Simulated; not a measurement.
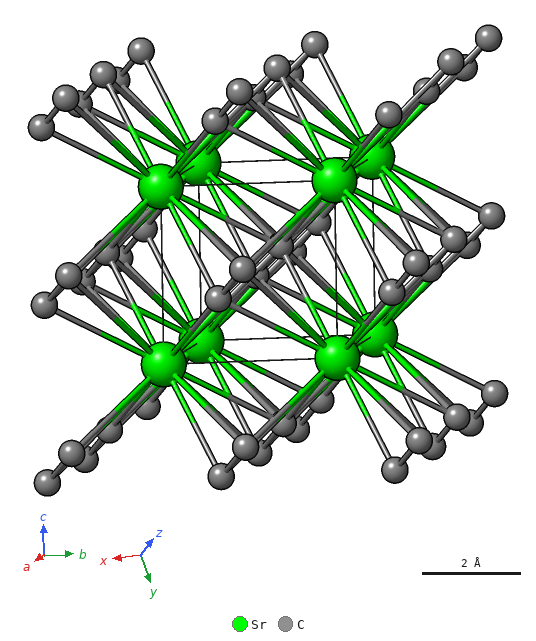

Energy scan for a crystal of SrC$_{2}$ (R-3m), in which the cell is strained equally along x and y, with the atoms kept at their fractional coordinates. x, y and z are the Cartesian axes of the input. The picture shows the reference cell. The picture is a ball-and-stick view of the cell of the calculation, seen slightly off an axis.

Theory: DFT PBEsol, scalar-relativistic, plane waves, PAW. (plane-wave cutoff 420 eV; k-point mesh 9 × 9 × 9; occupations gaussian; smearing width 0.05 eV; no spin polarisation). Energies (free energies at the smearing named) are counted from the cell as listed in its source, which wasn't relaxed.

```
Sr C
1.0
     2.51733    1.45338    2.30666
    -2.51733    1.45338    2.30666
     0.00000   -2.90676    2.30666
Sr C
1 2
Direct
  0.00000 0.00000 0.00000
  0.59156 0.59156 0.59156
  0.40844 0.40844 0.40844
```

**Predict the energy profile (the strain: −0.1000, −0.0750, −0.0500, −0.0250, 0.0000, 0.0250, 0.0500, 0.0750, 0.0875, 0.1000).**

```csv
strain,energy change (meV/atom)
−0.1000,75.3
−0.0750,23.1
−0.0500,−3.2
−0.0250,−9.4
0.0000,0.0
0.0250,21.4
0.0500,51.8
0.0750,88.8
0.0875,109.2
0.1000,130.6
```

The lowest computed point lies at the strain −0.025 (−9.4 meV/atom). The end points stand at 75.3 meV/atom (−0.10) and 130.6 meV/atom (0.10). The unrelaxed reference is under a pressure of −3.0 GPa, which tilts the curve. The distortion keeps the space group R-3m. At the strain −0.10 the cell of the drawing goes a 3.711 → 3.488 Å, b 3.711 → 3.488 Å, c 3.711 → 3.488 Å, α 85.4° → 81.0°, β 85.4° → 81.0°, γ 85.4° → 81.0°.

Timing: 10 of the runs behind this (PBEsol single point; inputs of 3 atoms) took 3.1 to 4.8 s of wall time each (median 4.3 s), on one thread (processor not recorded). Launch command: `dft run input.yaml --threads 1 --pin off --max-ram 1228MiB --backend cpu --events-out ev --progress --plain --runs-dir out`. The program was a development build.
